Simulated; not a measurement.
System: In₂Ni₃S₂, space group R-3m (No. 166).

The given structure:
```xyz
7
Lattice="2.6888 1.5524 4.4940 -2.6888 1.5524 4.4940 0.0000 -3.1048 4.4940" Properties=species:S:1:pos:R:3 pbc="T T T"
In    0.0000    0.0000    6.7411
In    0.0000    0.0000    0.0000
Ni    1.3444    0.7762    2.2470
Ni   -1.3444    0.7762    2.2470
Ni    0.0000   -1.5524    2.2470
S     0.0000    0.0000    9.7487
S     0.0000    0.0000    3.7335
```

Computed with an electronic-structure code: volume and cell lengths of one structure relaxed by several density functionals; plane waves with PAW datasets, Γ-centred k mesh. All runs: no spin polarisation.

- occupations: Gaussian
- smearing width: 0.1 eV

The space group named is that of the starting cell.

Describe the result: the volume by functional. The cases: PBEsol; PBE+D3(BJ); PBE.

PBEsol gives 15.63 Å³/atom, PBE+D3(BJ) 15.86 Å³/atom and PBE 16.63 Å³/atom.

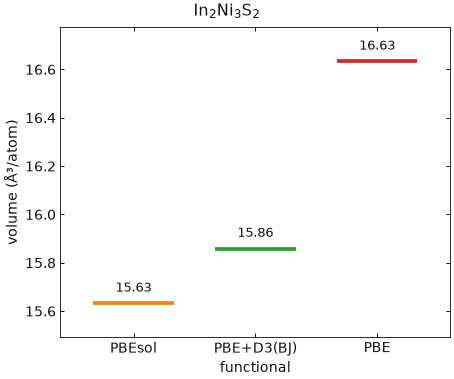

Limits of the calculation: no spin polarisation, a magnetic state may lie lower.

Wall-clock times with 7 atoms in the input, where recorded: PBE cell relaxation, 4 min; PBE+D3(BJ) cell relaxation, 5.5 min; PBEsol cell relaxation, 6.2 min. They ran on 2 threads of Arm Neoverse V1. The times give a sense of scale, and aren't a controlled comparison. The hosts were shared, and the program was a development build.
